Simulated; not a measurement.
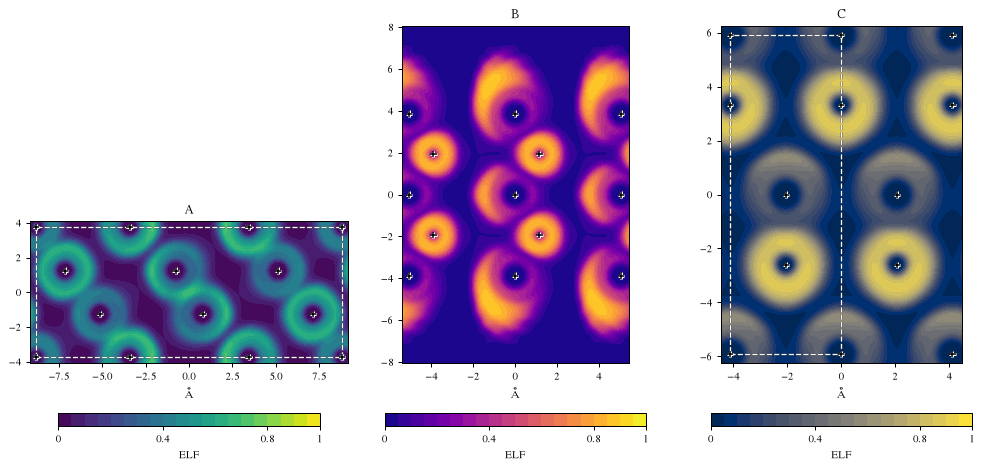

The electron localisation function of 3 systems, each on a plane through atoms (crosses mark nuclei in the plane).

Method: DFT PBE, scalar-relativistic, plane waves, PAW.

System 1: SnS, the (001) plane of the conventional cell. Space group Cmcm.

System 2: GeSb$_{4}$Te$_{4}$, the (110) plane of the conventional cell. Space group P-3m1; a cell that goes back to a database of computed crystals (as listed there, or changed since), not necessarily the ambient phase.

```yaml
crystal:
  lattice:
    - [4.32998, 0.00000, 0.00000]
    - [-2.16499, 3.74988, 0.00000]
    - [0.00000, 0.00000, 17.64861]
  atoms:
    - { symbol: Ge, position: [0.00000, 0.00000, 0.00000] }
    - { symbol: Sb, position: [0.33333, 0.66667, 0.54410] }
    - { symbol: Sb, position: [0.66667, 0.33333, 0.45590] }
    - { symbol: Sb, position: [0.66667, 0.33333, 0.79077] }
    - { symbol: Sb, position: [0.33333, 0.66667, 0.20923] }
    - { symbol: Te, position: [0.33333, 0.66667, 0.90452] }
    - { symbol: Te, position: [0.66667, 0.33333, 0.09548] }
    - { symbol: Te, position: [0.00000, 0.00000, 0.69397] }
    - { symbol: Te, position: [0.00000, 0.00000, 0.30603] }
```

System 3: SnO (slab), the (100) plane of the calculation cell, a cut from vacuum to vacuum. Not relaxed (largest force 1.1 eV/Å).

Match each panel to its system.

Answer. Panel A is system 2, GeSb$_{4}$Te$_{4}$: the plane holds Ge, Sb and Te. Sb–Sb (2.94 Å): the ELF peaks at about 0.70 between the atoms. Panel B is system 3, SnO: the plane holds Sn and O. Sn–O (2.25 Å): the ELF peaks at about 0.85 in the valence shell of O, 0.6 Å from its nucleus, and is about 0.20 at the midpoint (no shared electron pair shows on this line). Panel C is system 1, SnS: the plane holds Sn and S. Sn–S (2.60 Å): the ELF peaks at about 0.85 in the valence shell of S, 0.8 Å from its nucleus, and is about 0.50 at the midpoint.

Wall times: PBE single point (10 atoms), 34 s on one thread; PBE cell relaxation (2 runs, 4 to 9 atoms), 38 s to 2.3 min each on 2 to 4 threads. They ran on Intel Xeon 6975P-C (Granite Rapids) or Intel Xeon Platinum 8259CL (Skylake/Cascade Lake). Launch command of the longest: `dft run input.yaml --threads 2 --pin off --max-ram 5120MiB --backend cpu --events-out ev --progress --plain --runs-dir out`. Each time covers all that its run computed. The hosts were shared with other jobs. The program was a development build.
